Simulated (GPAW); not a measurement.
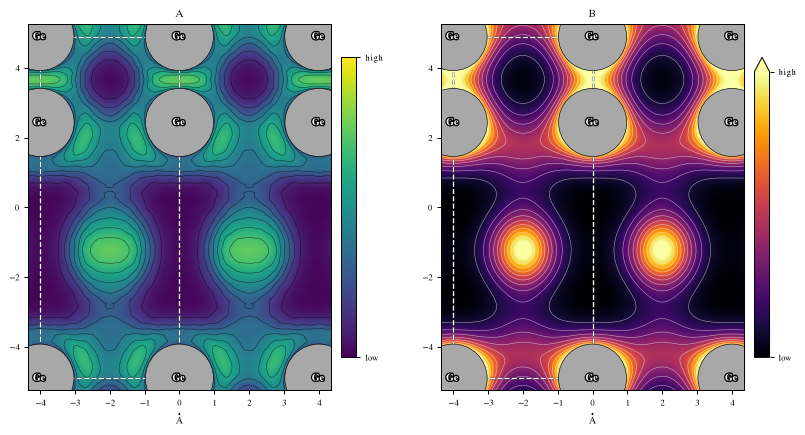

Ge: 2 fields on the (010) plane of the standardised cell, with unlabelled colour scales. Grey discs cover the atomic cores.

Space group C2/m (the symbol depends on the tolerance).

Method: GPAW 26.7.0, Kohn-Sham DFT of a periodic cell, PBEsol with D3(BJ), PAW data sets made by gpaw-setup for the functional.

**Match the panels to the quantities (electron localisation function and valence pseudo-density).**

Panel A: electron localisation function. Panel B: valence pseudo-density. From the grid: Ge–Ge (2.46 Å): the density is about 0.49 e/Å³ at the midpoint; the ELF peaks at about 0.75 between the atoms (localised, covalent bonding).

Run time: the GPAW run behind this (2 atoms in its input) needed 5 min on one thread of Arm Neoverse V1. The host was shared with other jobs.
